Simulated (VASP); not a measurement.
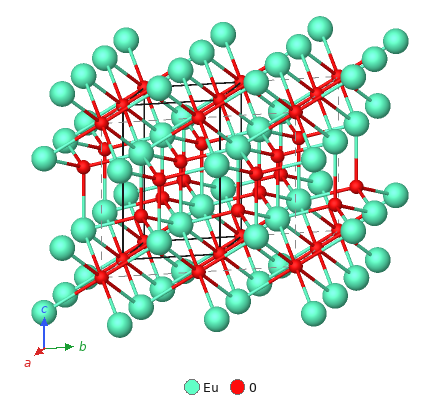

The compound is Eu2O3 (space group P-3m1, No. 164), taken as a cell listed in the Materials Project, as set up for an electronic-structure calculation.

Bonds are taken as Eu–O below 2.9 Å; no other contact counts. Simplification: prune 0- and 1-connected atoms, fold 2-connected ones into links.

**What kind of net remains, and which atoms are its nodes?**

A trinodal (4,6,7)-connected, three-periodic net: O(2d) is a 4-connected node; O(1a) is a 6-connected node; Eu is a 7-connected node, in the ratio 2:1:2.

**Is the net interpenetrated?**

It is a single net, without interpenetration.

**How many nodes does the smallest cycle have?**

Four.

The simplified net, drawn on the atoms' positions. Nodes are coloured by topological kind. Short stubs are edges that leave the cut-out.

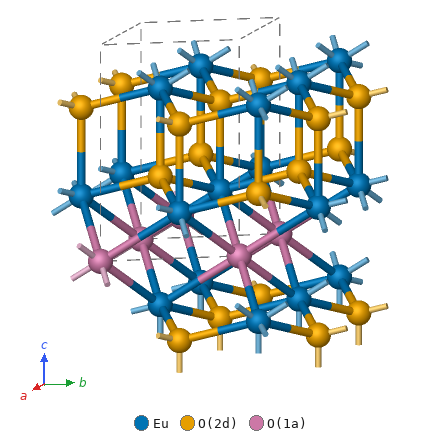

Cost: the PBE single point behind this (5 atoms in its input) took 7.1 min of wall time on one MPI rank of Intel Xeon 6975P-C (Granite Rapids). The command was `mpirun -np 1 vasp_std > vasp.out`. The host was shared with other jobs, which can slow a run.
